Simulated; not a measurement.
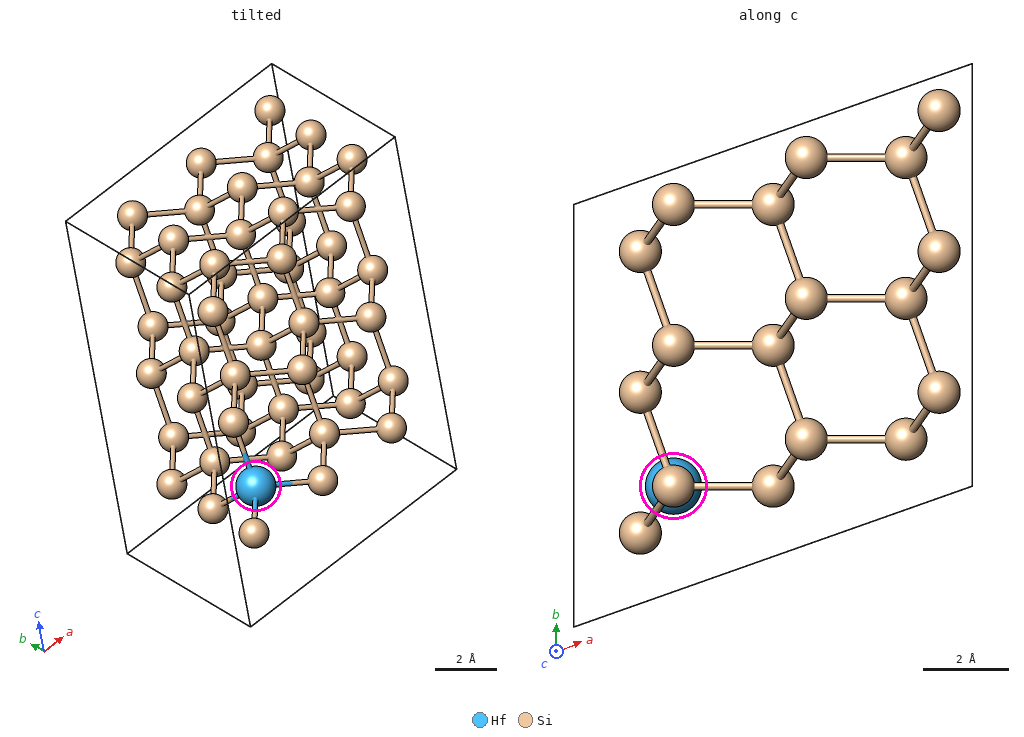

Crystal structure, ball-and-stick style, seen slightly off an axis and along the c axis. The frame is the simulation cell; atoms at its boundary are shown with their periodic copies.

The cell is given by a = 11.51 Å, b = 11.51 Å, c = 11.51 Å, α = 60.00°, β = 60.00°, γ = 60.00°.

Treated as bonds: Hf–Si up to 3.72 Å, Si–Si up to 2.58 Å (cut-off distances).

The composition is HfSi₅₃.

Q: To which lattice type does it belong?

A: Face-centred cubic.

Q: Identify the circled atom and its coordination.

A: It is the only hafnium atom in the cell, bonded to four Si in a tetrahedral arrangement at about 2.4 Å.

Q: What kind of network do the bonds form?

A: The bonds build a three-dimensional framework.

The cell started as a structure as deposited in the Crystallography Open Database, repeated into a supercell with a point defect put in. Earlier steps of the study may have refined or changed the cell and positions. An electronic-structure calculation with the program was run on it.

At this level of theory the cell isn't at rest (compressed, at 4 GPa and force components up to 2.0 eV/Å), so its distances can differ from those at equilibrium, the more so the softer the solid.

The run behind this (54 atoms in its input) took 72 s of wall time on one thread of AMD EPYC 7R43 (Zen 3), with a peak memory of 1.7 GiB. The command was `dft run input.yaml --threads 1 --pin off --max-ram 3072MiB --backend cpu --events-out ev --progress --plain --runs-dir out`. The host was shared, so the time is rough. The program was a development build.
